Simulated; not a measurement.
The calculation's input:

```
crystal:
  lattice:
    - [-8.4125513181, 0.0, -6.9050500627]
    - [4.2062756591, 7.2854831521, -6.9050500627]
    - [4.2062756591, -7.2854831521, -6.9050500627]
  atoms:
    - { symbol: Bi, position: [0.4999438536, 0.3332771869, 0.6666105203] }
    - { symbol: In, position: [0.1666105203, 0.9999438536, 0.3332771869] }
    - { symbol: In, position: [0.3332771869, 0.1666105203, 0.9999438536] }
    - { symbol: In, position: [0.8332771869, 0.1666105203, 0.4999438536] }
    - { symbol: In, position: [0.3332771869, 0.6666105203, 0.4999438536] }
    - { symbol: In, position: [0.9999438536, 0.3332771869, 0.1666105203] }
    - { symbol: In, position: [0.6666105203, 0.9999438536, 0.8332771869] }
    - { symbol: In, position: [0.4999438536, 0.8332771869, 0.1666105203] }
    - { symbol: In, position: [0.1666105203, 0.4999438536, 0.8332771869] }
    - { symbol: In, position: [0.9999438536, 0.8332771869, 0.6666105203] }
    - { symbol: In, position: [0.6666105203, 0.4999438536, 0.3332771869] }
    - { symbol: In, position: [0.8332771869, 0.6666105203, 0.9999438536] }
    - { symbol: In, position: [0.8332771869, 0.4999438536, 0.6666105203] }
    - { symbol: In, position: [0.4999438536, 0.1666105203, 0.3332771869] }
    - { symbol: In, position: [0.6666105203, 0.3332771869, 0.9999438536] }
    - { symbol: In, position: [0.1666105203, 0.3332771869, 0.4999438536] }
    - { symbol: In, position: [0.6666105203, 0.8332771869, 0.4999438536] }
    - { symbol: In, position: [0.3332771869, 0.4999438536, 0.1666105203] }
    - { symbol: In, position: [0.9999438536, 0.1666105203, 0.8332771869] }
    - { symbol: In, position: [0.8332771869, 0.9999438536, 0.1666105203] }
    - { symbol: In, position: [0.4999438536, 0.6666105203, 0.8332771869] }
    - { symbol: In, position: [0.3332771869, 0.9999438536, 0.6666105203] }
    - { symbol: In, position: [0.9999438536, 0.6666105203, 0.3332771869] }
    - { symbol: In, position: [0.1666105203, 0.8332771869, 0.9999438536] }
    - { symbol: P, position: [0.3750558131, 0.2083891464, 0.5417224797] }
    - { symbol: P, position: [0.0417224797, 0.8750558131, 0.2083891464] }
    - { symbol: P, position: [0.2083891464, 0.0417224797, 0.8750558131] }
    - { symbol: P, position: [0.7083891464, 0.0417224797, 0.3750558131] }
    - { symbol: P, position: [0.2083891464, 0.5417224797, 0.3750558131] }
    - { symbol: P, position: [0.8750558131, 0.2083891464, 0.0417224797] }
    - { symbol: P, position: [0.5417224797, 0.8750558131, 0.7083891464] }
    - { symbol: P, position: [0.3750558131, 0.7083891464, 0.0417224797] }
    - { symbol: P, position: [0.0417224797, 0.3750558131, 0.7083891464] }
    - { symbol: P, position: [0.8750558131, 0.7083891464, 0.5417224797] }
    - { symbol: P, position: [0.5417224797, 0.3750558131, 0.2083891464] }
    - { symbol: P, position: [0.7083891464, 0.5417224797, 0.8750558131] }
    - { symbol: P, position: [0.7083891464, 0.3750558131, 0.5417224797] }
    - { symbol: P, position: [0.3750558131, 0.0417224797, 0.2083891464] }
    - { symbol: P, position: [0.5417224797, 0.2083891464, 0.8750558131] }
    - { symbol: P, position: [0.0417224797, 0.2083891464, 0.3750558131] }
    - { symbol: P, position: [0.5417224797, 0.7083891464, 0.3750558131] }
    - { symbol: P, position: [0.2083891464, 0.3750558131, 0.0417224797] }
    - { symbol: P, position: [0.8750558131, 0.0417224797, 0.7083891464] }
    - { symbol: P, position: [0.7083891464, 0.8750558131, 0.0417224797] }
    - { symbol: P, position: [0.3750558131, 0.5417224797, 0.7083891464] }
    - { symbol: P, position: [0.2083891464, 0.8750558131, 0.5417224797] }
    - { symbol: P, position: [0.8750558131, 0.5417224797, 0.2083891464] }
    - { symbol: P, position: [0.0417224797, 0.7083891464, 0.8750558131] }
  host:
    lattice:
      - [4.2062756591, 0.0, 0.0]
      - [-2.1031378295, 3.6427415761, 0.0]
      - [0.0, 0.0, 6.9050500627]
    atoms:
      - { symbol: In, position: [0.6666666667, 0.3333333333, 0.5001684392] }
      - { symbol: In, position: [0.3333333333, 0.6666666667, 0.0001684392] }
      - { symbol: P, position: [0.6666666667, 0.3333333333, 0.8748325608] }
      - { symbol: P, position: [0.3333333333, 0.6666666667, 0.3748325608] }
basis:
  ecutwfc: 420
  xc_grid: 2
kpoints:
  mp_grid: { grid: [2, 2, 2], shift: [0.5, 0.5, 0.5] }
hamiltonian:
  xc: pbe
scf:
  occupations: { method: gaussian, width: 0.01 }
output:
  forces: true
  stress: false
  eigenvalues: true
  charged_corrections:
    defect_position: [0.49994385, 0.33327719, 0.66661052]
    epsilon: [[13.8952, 0.0, 0.0], [0.0, 13.8952, 0.0], [0.0, 0.0, 14.9082]]
  write_density: true
  write_potential: true
  elf: true
  volumetric_format: npy
relax:
  adjacent_minimum: "off"
  f_tol: 0.025
  max_steps: 45
```

Command:

```sh
dft run input.yaml --threads 4 --pin off --max-ram 6144MiB --backend cpu --events-out ev --progress --plain --runs-dir out
```

The fields are those of the relaxed geometry.

The calculation used DFT PBE, scalar-relativistic, plane waves, PAW.

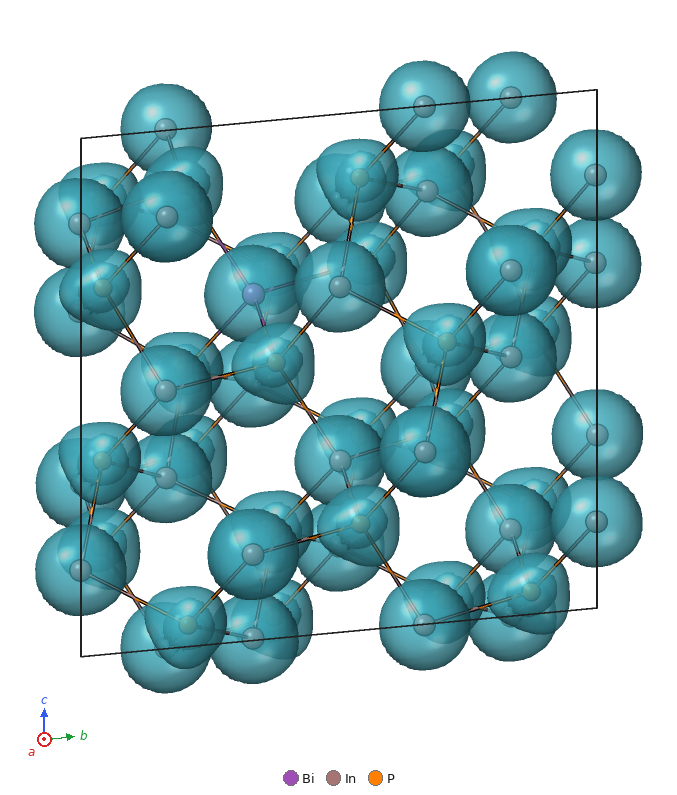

In₂₃BiP₂₄ (cell with a defect). Isosurface of the valence electron density at 0.6 e/Å³ (cyan), seen along the a axis. Sticks mark near contacts.

In a PAW calculation such maps are meaningful between the atoms, not at the nuclei.

How is the density connected at this value?

At this value the density breaks into separate islands; it holds about 60 % of the electrons treated as valence (semicore included). It bridges none of the near contacts. It is pinched off along the shortest In–P (2.56 Å) and Bi–P (2.77 Å) contacts. On the grid the lowest density along these lines, outside the cores, is 0.43 e/Å³ (In–P, 2.56 Å) and 0.37 e/Å³ (Bi–P, 2.77 Å).

Does the calculation make it a metal, or give it a gap?

It is gapped, with a Kohn–Sham gap of 0.97 eV at the computed k-points (the band edges may lie off the mesh, which would make the gap smaller).

Run time: the PBE relaxation behind this (48 atoms in its input) took 4.1 min on 4 threads of Arm Neoverse V1, with a peak memory of 3.3 GiB. The machine was shared with other jobs. The program was a development build.
